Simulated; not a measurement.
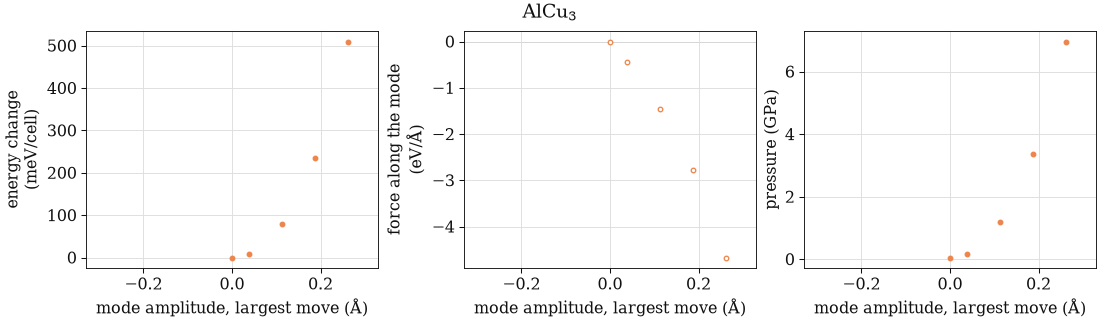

The figure shows the energy change, force along the mode and pressure against mode amplitude for AlCu₃, space group Fm-3m (No. 225).

Structure:
```
CELL_PARAMETERS angstrom
0.00000 2.88347 2.88347
2.88347 0.00000 2.88347
2.88347 2.88347 0.00000
ATOMIC_POSITIONS crystal
Al 0.00000 0.00000 0.00000
Cu 0.50000 0.50000 0.50000
Cu 0.25000 0.25000 0.25000
Cu 0.75000 0.75000 0.75000
```

Displacement pattern for amplitude 1 (x, y, z for each atom, in the order of the cell):
```tsv
atom	x	y	z
Al1	0.00	0.00	0.00
Cu2	0.00	0.00	0.00
Cu3	0.00	1.00	0.00
Cu4	0.00	-1.00	0.00
```

Method: a normal mode of the cell frozen into a crystal at growing amplitude, by plane-wave density functional theory with PAW datasets, free energies less that of the undisturbed cell, pressure positive in compression; scalar-relativistic. Level: PBEsol, no spin polarisation.

wave cutoff 420 eV; k mesh 14×14×14; occupations Gaussian; smearing width 0.15 eV; k shift (0, 0, 0) (mesh steps); start relaxed.

The points at mode amplitude −0.225, −0.075, 0.15 and 0.3 follow from computed ones by symmetry.

The points at mode amplitude −0.3000 Å, −0.2250 Å, −0.1500 Å, −0.0750 Å, 0.0750 Å, 0.1500 Å, 0.2250 Å and 0.3000 Å are left out of the plot. What values does the calculation give there?

| mode amplitude, largest move (Å) | energy change (meV/cell) | force along the mode (eV/Å) | pressure (GPa) |
| --- | --- | --- | --- |
| −0.3000 | 708.2 | 6.0 | 9.420 |
| −0.2250 | 354.7 | 3.6 | 4.968 |
| −0.1500 | 144.8 | 2.1 | 2.132 |
| −0.0750 | 34.3 | 0.9 | 0.557 |
| 0.0750 | 34.3 | −0.9 | 0.557 |
| 0.1500 | 144.8 | −2.1 | 2.132 |
| 0.2250 | 354.7 | −3.6 | 4.968 |
| 0.3000 | 708.2 | −6.0 | 9.420 |

Cost: 8 of the runs behind this (PBEsol single point; inputs of 4 atoms) took 2.9 to 8.8 s of wall time each (median 8.6 s), on 2 threads of Intel Xeon 6975P-C (Granite Rapids). Launch command: `dft run input.yaml --threads 2 --pin off --max-ram 5120MiB --backend cpu --events-out ev --progress --plain --runs-dir out`. The hosts were shared with other jobs. The program was a development build.
